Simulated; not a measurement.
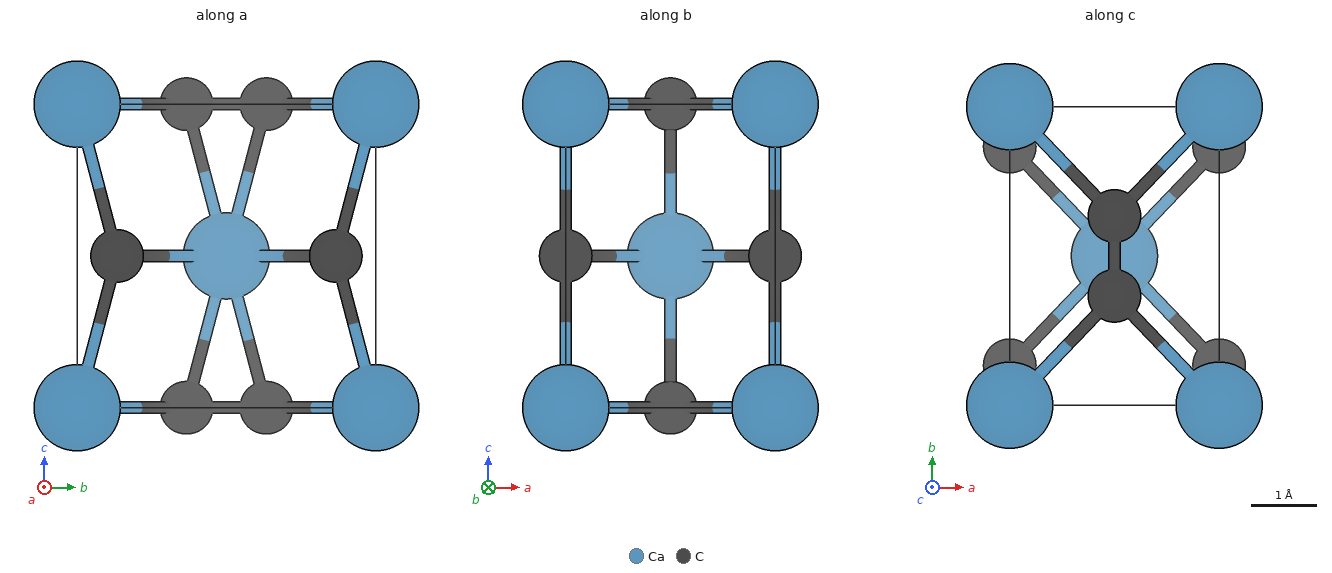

A ball-and-stick rendering, viewed along the a axis, along the b axis and along the c axis. The edges of the conventional unit cell are marked.

Edges and angles: a = 3.24 Å, b = 4.61 Å, c = 4.69 Å, α = 90.00°, β = 90.00°, γ = 90.00°.

The composition is CaC2.

### Lattice type?

Body-centred orthorhombic.

### What is the Hermann-Mauguin symbol of the space group?

Immm (No. 71), with Ca on 2a and C on 4h.

### Give the coordination environment of Ca.

Eight C at about 2.3 to 2.4 Å.

### How far does the bonding extend?

The bonds build a three-dimensional framework.

Its origin is a structure listed in the Materials Project. It was relaxed with DFT PBE, scalar-relativistic, plane waves, PAW under a constraint or pressure on the cell, so some stress remains.

At this level of theory the cell isn't at rest (compressed, at 40 GPa), so its distances can differ from those at equilibrium, the more so the softer the solid.

Time and hardware: the run behind this (3 atoms in its input) took 35 s of wall time on one thread (processor not recorded). The program was a development build.
